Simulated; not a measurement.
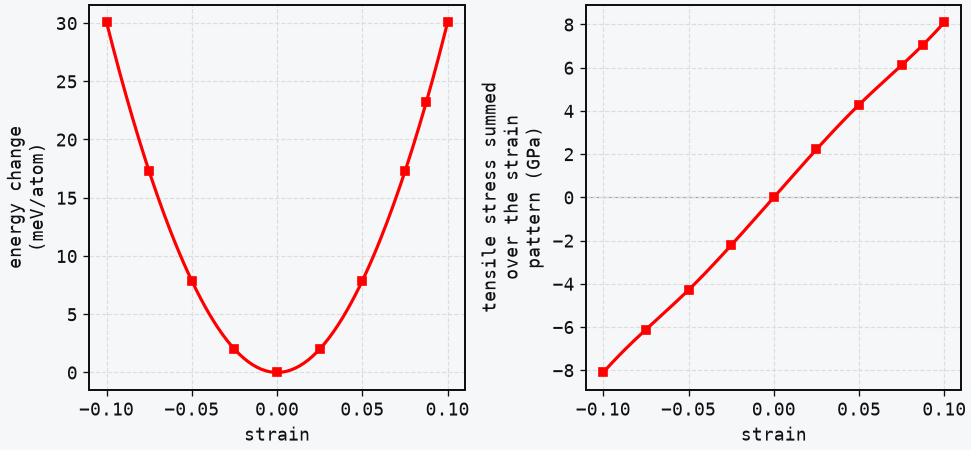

The picture above shows the energy change and tensile stress summed over the strain pattern against strain for Cu, space group Fm-3m (No. 225).

Structure:
```yaml
crystal:
  lattice:
    - [0.00000, 1.80750, 1.80750]
    - [1.80750, 0.00000, 1.80750]
    - [1.80750, 1.80750, 0.00000]
  atoms:
    - { symbol: Cu, position: [0.00000, 0.00000, 0.00000] }
```

Calculation: homogeneous strain of a crystal along one Voigt pattern with engineering shear, fractional coordinates fixed, by plane-wave density functional theory with PAW datasets, free energies less that of the undisturbed cell; scalar-relativistic. Level: r2SCAN, no spin polarisation.

| setting | value |
| --- | --- |
| wave cutoff | 500 eV |
| k mesh | 22×22×22 |
| occupations | Gaussian |
| smearing width | 0.15 eV |
| k shift | (0, 0, 0) (mesh steps) |
| start | as given |
| strain pattern | (0, 0, 0, 0, 1, 0) (xx yy zz yz xz xy with engineering shear) |

The points at strain −0.075, −0.025, 0.05 and 0.1 follow from computed ones by symmetry.

Q: Is the starting structure at a minimum along this coordinate?

A: Yes: the energy rises on both sides of the starting structure, which is therefore a minimum along this path.

Q: What does the tensile stress summed over the strain pattern do across the range?

A: It rises from −8.1 GPa at strain −0.1000 to 8.1 GPa at 0.1000, and changes sign near 0.000.

Note: reference crystal is not relaxed.

The computed values:

```csv
strain,energy change (meV/atom),tensile stress summed over the strain pattern (GPa)
-0.1000,30.07,-8.1
-0.0750,17.26,-6.1
-0.0500,7.87,-4.3
-0.0250,2.00,-2.2
0.0000,0.00,0.0
0.0250,2.00,2.2
0.0500,7.87,4.3
0.0750,17.26,6.1
0.0875,23.21,7.1
0.1000,30.07,8.1
```

Run times: 6 of the runs behind this (r2SCAN single point) needed 12 to 67 s of wall time each (median 57 s), on one thread of Intel Xeon at 2.5 GHz (Skylake/Cascade Lake). Launch command: `dft run input.yaml --threads 1 --pin off --max-ram 2560MiB --backend cpu --events-out ev --progress --plain --runs-dir out`. The hosts were shared, and the program was a development build.
